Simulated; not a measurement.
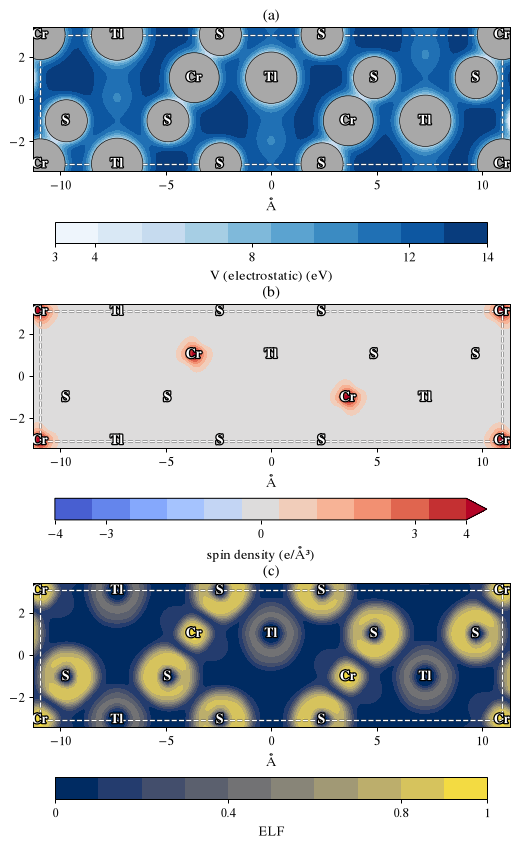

Figure 1: TlCrS2. (a) electrostatic potential (local pseudopotential plus Hartree) felt by an electron; (b) magnetisation density (up minus down); (c) ELF on the (110) plane of the conventional cell. Grey discs cover the atomic cores in the potential map.

Space group R3m; not relaxed (largest force 0.3 eV/Å); computed pressure about 4 GPa in this cell; spin-polarised.

All numbers below come from DFT, PBE, PAW with the program's default frozen-core files, scalar-relativistic.

The density is the valence pseudo-density of a PAW calculation; it isn't the true density close to the nuclei.

**Read the bonding off the picture.**

- The section cuts through Cr, Tl and S sites.
- Cr–S (2.39 Å): the ELF peaks at about 0.90 in the valence shell of S, 0.8 Å from its nucleus, and is about 0.55 at the midpoint.
- Tl–S (3.16 Å): the ELF peaks at about 0.85 in the valence shell of S, 0.8 Å from its nucleus, and drops to about 0.15 between the two atoms.
- The features right at Cr lie inside the PAW spheres, where the map follows smoothed inner orbitals and isn't to be read closely.
- The largest spin moments sit on Cr: +2.6 μB (×3) in one cell of 12 atoms: parallel main moments, as the calculation's own cell holds one site of this kind. The cell of the calculation (4 atoms) carries 3.0 μB of net spin moment.
- Outside the cores the potential energy rises away from the atoms and is highest about 2.0 Å from the nearest atoms; its zero is arbitrary.

Run time: the run behind this (4 atoms in its input) needed 29 s of wall time on 2 threads of Intel Xeon Platinum 8488C (Sapphire Rapids), with a peak memory of 0.76 GiB. Command: `dft run input.yaml --threads 2 --pin off --max-ram 6144MiB --backend cpu --events-out ev --progress --plain --runs-dir out`. The host was shared, and the program was a development build.
